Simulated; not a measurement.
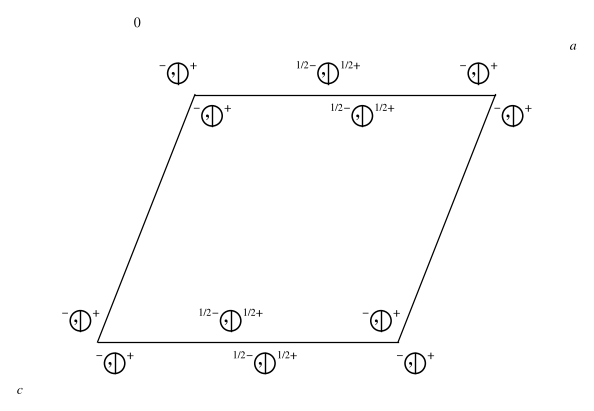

General positions of a space group, projected down b, computed from the operations of a computed or model structure of composition C.

A circle is a general position, a comma marks the mirror image, + and − with a fraction give the height (along the projection axis: ½+ is ½ plus the coordinate, − is its negative), and a split circle stands for two positions above each other.

Question: Identify the space group.

Answer: No. 12, C2/m; C-centred monoclinic, point group 2/m, 8 general positions a cell.

Question: Write the general positions (in any order).

Answer: For each centring vector (0, 0, 0), (1/2, 1/2, 0):
x, y, z
−x, −y, −z
−x, y, −z
x, −y, z

Cost: the run behind this (2 atoms in its input) needed 61 s on one thread (processor not recorded). The program was a development build.
